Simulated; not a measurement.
## Geometry relaxation, with input and output: Ga16H2CN16O (part 7 of 7)

Continued. System: Ga16H2CN16O (slab, 36 atoms in the cell). Method: DFT PBE+D3(BJ), scalar-relativistic, plane waves, PAW, no spin polarisation; cutoff 420 eV, 3×3×1 k-mesh, Gaussian smearing of 0.05 eV. The structure derives from an entry of the Crystallography Open Database. The input holds or restrains some coordinates. Forces given for the steps count only the free coordinates. It belongs to a series of runs on one base structure; here: 1 CH2O a cell, upright, over a top Ga site.

Trajectory as extended XYZ, continued
```
36
Lattice="6.3931 0.0000 0.0000 -3.1966 5.5366 0.0000 0.0000 0.0000 28.2172" Properties=species:S:1:pos:R:3:forces:R:3 step=42 energy=-67532.15316
N     0.0000    1.8455    8.0000    0.0088   0.0050   1.3382
N    -1.5983    4.6138    8.0000    0.0000  -0.0003   1.3626
N     3.1966    1.8455    8.0000   -0.0116   0.0115   1.3433
N     1.5983    4.6138    8.0000    0.0042  -0.0160   1.3431
Ga    1.5983    0.9228    8.6426   -0.0027   0.0063  -2.3245
Ga    0.0000    3.6911    8.6426    0.0036  -0.0047  -2.3243
Ga    4.7948    0.9228    8.6426   -0.0005   0.0003  -2.2482
Ga    3.1966    3.6911    8.6426   -0.0019  -0.0006  -2.3597
N     1.5983    0.9228   10.6043   -0.0130   0.0236   1.9405
N     0.0000    3.6911   10.6043    0.0123  -0.0198   1.9396
N     4.7948    0.9228   10.6043   -0.0014   0.0014   1.7720
N     3.1966    3.6911   10.6043   -0.0029   0.0007   2.0278
Ga    0.0000    1.8455   11.2469   -0.1932  -0.1023  -0.9452
Ga   -1.5983    4.6138   11.2469    0.1080   0.0689  -0.9577
Ga    3.1966    1.8455   11.2469    0.1533  -0.1732  -0.9554
Ga    1.5983    4.6138   11.2469   -0.0820   0.2303  -0.9542
N    -0.0336    1.8323   13.2927   -0.0052  -0.0056  -0.0096
N    -1.5801    4.6294   13.2994   -0.0093   0.0156  -0.0163
N     3.2054    1.8390   13.2946    0.0064  -0.0014  -0.0184
N     1.5916    4.6341   13.2948    0.0047   0.0004  -0.0266
Ga    1.5835    0.9599   13.8233   -0.0036   0.0077   0.0550
Ga    0.0194    3.6693   13.8246    0.0037  -0.0117   0.0619
Ga    4.7807    0.9210   13.9279   -0.0019   0.0003   0.0467
Ga    3.1927    3.6954   13.7682    0.0019  -0.0005   0.0548
N     1.5486    0.9659   15.8743   -0.0123  -0.0213  -0.0801
N    -0.0014    3.6451   15.8724   -0.0025   0.0185  -0.0782
N     4.7181    0.8904   16.1807   -0.0021   0.0022  -0.0936
N     3.2301    3.7229   15.7781    0.0147   0.0262  -0.1455
Ga   -0.0405    1.8354   16.7096   -0.0226  -0.0169   0.0725
Ga   -1.5651    4.6477   16.0489    0.0249  -0.0174   0.0573
Ga    3.0845    1.9402   16.4872   -0.0110  -0.0073   0.0776
Ga    1.6110    4.4889   16.4895   -0.0020  -0.0336   0.0580
C     0.8217    2.3490   18.4562    0.0193  -0.0014  -0.0281
O     2.0126    3.0289   17.9593    0.0219   0.0167   0.0397
H     0.2382    3.0509   19.0716    0.0029  -0.0056  -0.0007
H     1.1291    1.5129   19.1031   -0.0078   0.0017  -0.0206
36
Lattice="6.3931 0.0000 0.0000 -3.1966 5.5366 0.0000 0.0000 0.0000 28.2172" Properties=species:S:1:pos:R:3:forces:R:3 step=44 energy=-67532.15635
N     0.0000    1.8455    8.0000    0.0081   0.0047   1.3265
N    -1.5983    4.6138    8.0000   -0.0002  -0.0001   1.3502
N     3.1966    1.8455    8.0000   -0.0112   0.0113   1.3315
N     1.5983    4.6138    8.0000    0.0042  -0.0154   1.3316
Ga    1.5983    0.9228    8.6426   -0.0029   0.0056  -2.2997
Ga    0.0000    3.6911    8.6426    0.0034  -0.0054  -2.2996
Ga    4.7948    0.9228    8.6426    0.0001   0.0000  -2.2258
Ga    3.1966    3.6911    8.6426   -0.0011  -0.0007  -2.3360
N     1.5983    0.9228   10.6043   -0.0135   0.0243   1.9082
N     0.0000    3.6911   10.6043    0.0141  -0.0241   1.9079
N     4.7948    0.9228   10.6043    0.0008   0.0004   1.7424
N     3.1966    3.6911   10.6043   -0.0023  -0.0018   1.9995
Ga    0.0000    1.8455   11.2469   -0.1873  -0.1087  -0.9206
Ga   -1.5983    4.6138   11.2469    0.1167   0.0667  -0.9332
Ga    3.1966    1.8455   11.2469    0.1536  -0.1836  -0.9380
Ga    1.5983    4.6138   11.2469   -0.0816   0.2234  -0.9374
N    -0.0315    1.8268   13.2924    0.0026   0.0012   0.0001
N    -1.5766    4.6260   13.2971    0.0002  -0.0031  -0.0091
N     3.2083    1.8337   13.2923   -0.0016   0.0011   0.0005
N     1.5944    4.6289   13.2920    0.0004  -0.0016   0.0003
Ga    1.5863    0.9551   13.8271    0.0001  -0.0066  -0.0024
Ga    0.0226    3.6637   13.8275   -0.0064   0.0058  -0.0064
Ga    4.7830    0.9151   13.9310    0.0013  -0.0002   0.0041
Ga    3.1968    3.6906   13.7677    0.0063   0.0043  -0.0009
N     1.5538    0.9544   15.8716    0.0032  -0.0028   0.0009
N     0.0063    3.6351   15.8703   -0.0033   0.0058   0.0005
N     4.7245    0.8804   16.1671   -0.0010   0.0022   0.0022
N     3.2365    3.7127   15.7701    0.0110   0.0075  -0.0084
Ga   -0.0364    1.8235   16.7099    0.0014   0.0044  -0.0032
Ga   -1.5578    4.6358   16.0601   -0.0054  -0.0038   0.0010
Ga    3.0899    1.9300   16.4907   -0.0031   0.0071  -0.0019
Ga    1.6193    4.4768   16.4923   -0.0001  -0.0030  -0.0076
C     0.8362    2.3340   18.4519    0.0012   0.0060   0.0096
O     2.0268    3.0203   17.9631   -0.0117  -0.0176   0.0119
H     0.2541    3.0277   19.0774    0.0007  -0.0021   0.0012
H     1.1442    1.4891   19.0862    0.0030  -0.0014   0.0005
```

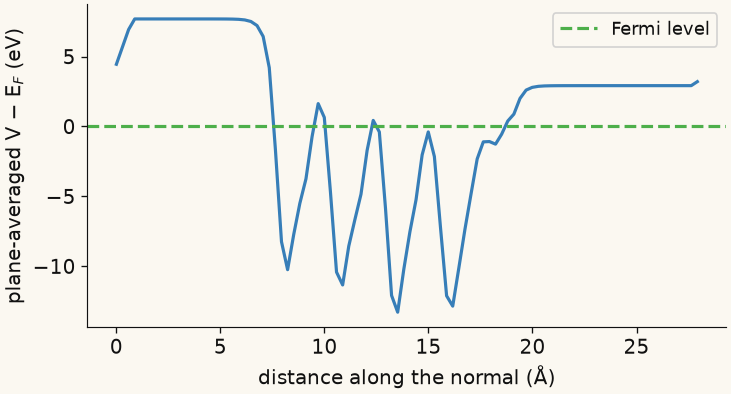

Fig. 1: Plane average of the electrostatic potential energy of an electron across the cell, from the Fermi level. The vacuum level lies 2.92 eV above the Fermi level on the upper side and 7.69 eV on the lower.

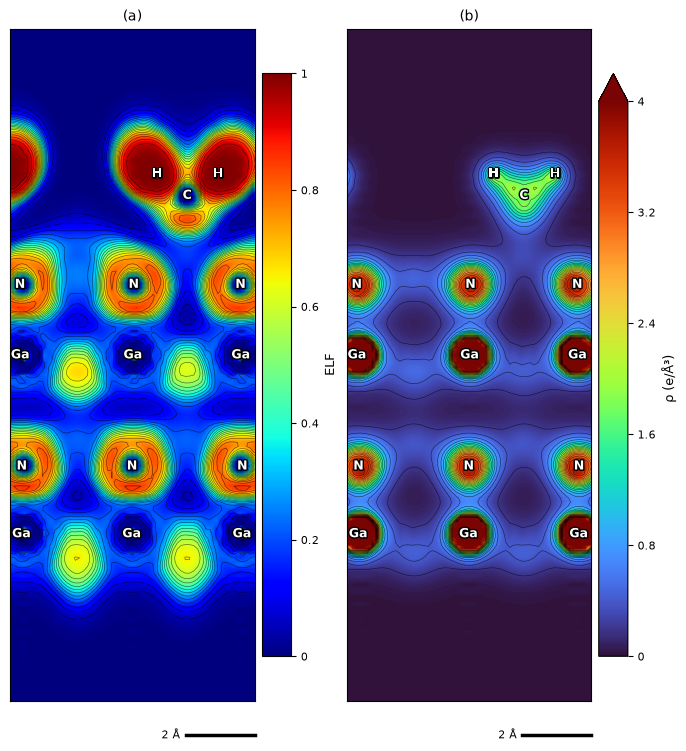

Fig. 2: (a) electron localisation function; (b) valence electron density on the (100) plane of the calculation cell, a cut from vacuum to vacuum. The section cuts through Ga, N, C and H sites. Ga–N (1.96 Å): ρ at the midpoint is about 0.7 e/Å³; the ELF is about 0.45 at the midpoint. The density dies away to nearly zero in the vacuum. The strong features right at Ga lie inside the PAW spheres (semicore, d or f shells) and say nothing about bonding. Core electrons are frozen (PAW), so the fields are smoothed inside the atomic spheres.

Run time: the PBE+D3(BJ) relaxation behind this (36 atoms in its input) took 41 min of wall time on 4 threads of Intel Xeon Platinum 8175M (Skylake/Cascade Lake), with a peak memory of 3.8 GiB. Launch command: `dft run input.yaml --threads 4 --pin off --max-ram 10240MiB --backend cpu --events-out ev --progress --plain --runs-dir out`. The host was shared with other jobs. The program was a development build.
